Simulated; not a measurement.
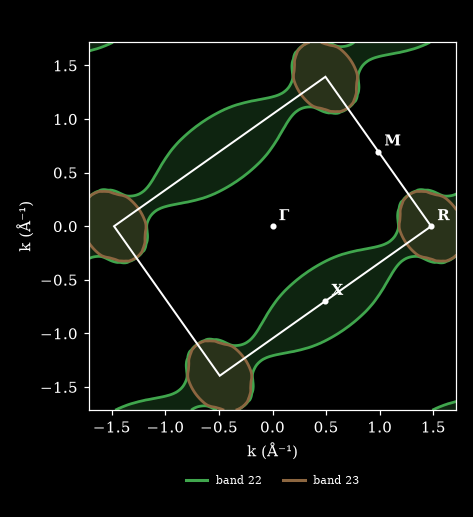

YbAg (Pm-3m): cut through the Fermi surface in the plane through Γ, R and M, filled states shaded.

The calculation used DFT PBE, scalar-relativistic, plane waves, PAW; levels and slopes on a dense k mesh at the converged density. Started with collinear moments, which vanished: the result is non-magnetic and both spins have the same bands. The levels come from a k mesh of 32×32×32 points. The geometry was not relaxed.

For each band, say where it is filled and where empty.

| band | Γ | R | M | X |
| --- | --- | --- | --- | --- |
| band 22 | empty | filled | empty | filled |
| band 23 | empty | filled | empty | empty |

The f electrons are treated as band states by a semilocal functional, which places them too near the Fermi level in most such compounds. Spin-orbit coupling is left out; with Yb and Ag it can split, shift or remove sheets.

Time and hardware: the run behind this (2 atoms in its input) took 56 s (wall time) on one thread of Intel Xeon 6975P-C (Granite Rapids), with a peak memory of 1.3 GiB. The host was shared, so the time is rough. The program was a development build.
